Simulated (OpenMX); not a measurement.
**AlCo: 7 runs along one coordinate**

System: AlCo (Pm-3m, 2 atoms in the cell).
Method: Kohn-Sham DFT of a periodic cell, PBE, OpenMX 2013 PBE set, spin-polarised (OpenMX 3.8.5).

The 7 runs differ only in the geometry, by an even scaling of the cell at fixed fractional positions. The structure derives from a Materials Project entry.

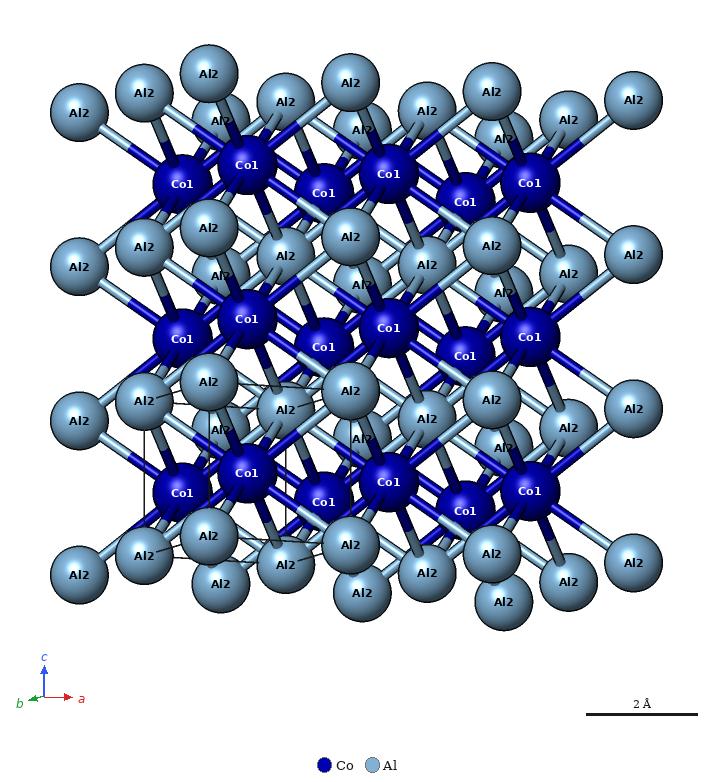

Figure 1. The structure of run 4 (ball-and-stick view of the cell of the calculation, repeated 3 × 2 × 3, seen at an oblique angle; atoms are numbered from 1 in the order of the input).

### Input of run 4
```
System.CurrrentDirectory             ./
System.Name                          AlCo
DATA.PATH                            ./DFT_DATA13
level.of.stdout                      1
level.of.fileout                     0
Species.Number                       2
<Definition.of.Atomic.Species
  Co  Co6.0H-s3p2d2          Co_PBE13H
  Al  Al7.0-s2p2d1           Al_PBE13
Definition.of.Atomic.Species>

Atoms.Number                         2
Atoms.SpeciesAndCoordinates.Unit     FRAC
<Atoms.SpeciesAndCoordinates
    1  Co    0.5000000000    0.5000000000    0.5000000000   9.500  7.500
    2  Al    0.0000000000    0.0000000000    0.0000000000   1.500  1.500
Atoms.SpeciesAndCoordinates>

Atoms.UnitVectors.Unit               Ang
<Atoms.UnitVectors
     2.8194032100    0.0000000000    0.0000000000
     0.0000000000    2.8194032100    0.0000000000
     0.0000000000    0.0000000000    2.8194032100
Atoms.UnitVectors>

scf.XcType                           GGA-PBE
scf.SpinPolarization                 on
scf.ElectronicTemperature            580.226
scf.energycutoff                     500.0
scf.maxIter                          160
scf.EigenvalueSolver                 band
scf.Kgrid                            9 9 9
scf.Mixing.Type                      rmm-diisk
scf.Init.Mixing.Weight               0.01
scf.Min.Mixing.Weight                0.001
scf.Max.Mixing.Weight                0.2
scf.Mixing.History                   40
scf.Mixing.StartPulay                15
scf.criterion                        1.0e-8
MD.Type                              nomd
```

Command:
```bash
openmx AlCo.dat -nt 1 > AlCo.std
```

Run 3 has the same physical settings and fractional positions; its lattice vectors (Å) are:
```
   2.800480    0.000000    0.000000
   0.000000    2.800480    0.000000
   0.000000    0.000000    2.800480
```

### Results, with one run withheld

| run | volume per atom (Å³) | free energy per atom, from the lowest run given (meV) |
| --- | --- | --- |
| 1 | 10.533 | 76.42 |
| 2 | 10.758 | 48.42 |
| 3 | 10.982 | ? |
| 4 | 11.206 | 11.46 |
| 5 | 11.430 | 3.17 |
| 6 | 11.654 | 0.00 |
| 7 | 11.878 | 1.15 |

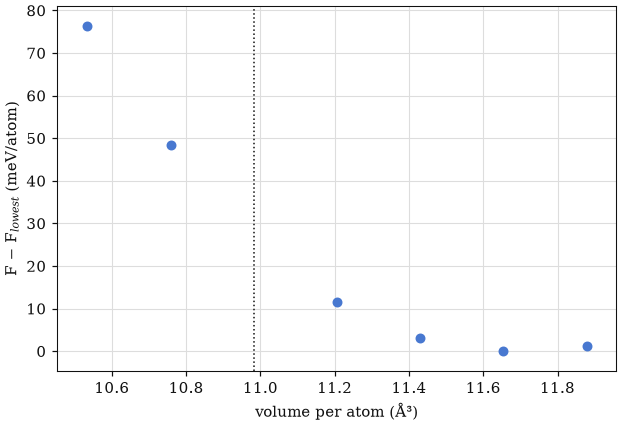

Figure 2. Free energy per atom of the runs given; the dotted line marks run 3.

Fit the runs given and predict run 3.

A cubic polynomial in V^(−2/3) (the Birch–Murnaghan form), fitted to the 6 runs given, misses them by at most 0.47 meV per atom. With x = V^(−2/3) − 0.19945 Å⁻², it reads F = 10.876 + 4230.9 x + 3.9316e+05 x² − 7.1972e+05 x³ (meV per atom). At run 3 it gives 26.77 meV per atom, and the run itself gives 26.56. The fit has its minimum at 11.690 Å³ per atom, where V d²F/dV² gives 186 GPa: the bulk modulus at this level, since symmetry fixes the shape and the positions.

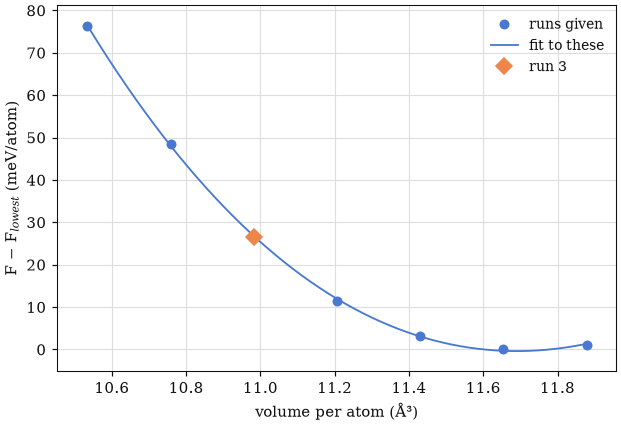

Figure 3. The fit and the withheld run.

### Some lines of the output (run 3)
```
[...]
  Cell_Volume =    148.215680607873 (Bohr^3)
        Total energy (Hartree) at MD = 1
   kloop=0
   kloop=1
   kloop=364
```

Notes: With a small basis of atomic orbitals these values can differ much from converged plane-wave results.

Timing: 7 timed runs behind this (PBE single point; inputs of 2 atoms) needed 3.2 to 3.7 min of wall time each (median 3.7 min), on one thread of Arm Neoverse V2. The hosts were shared with other jobs.
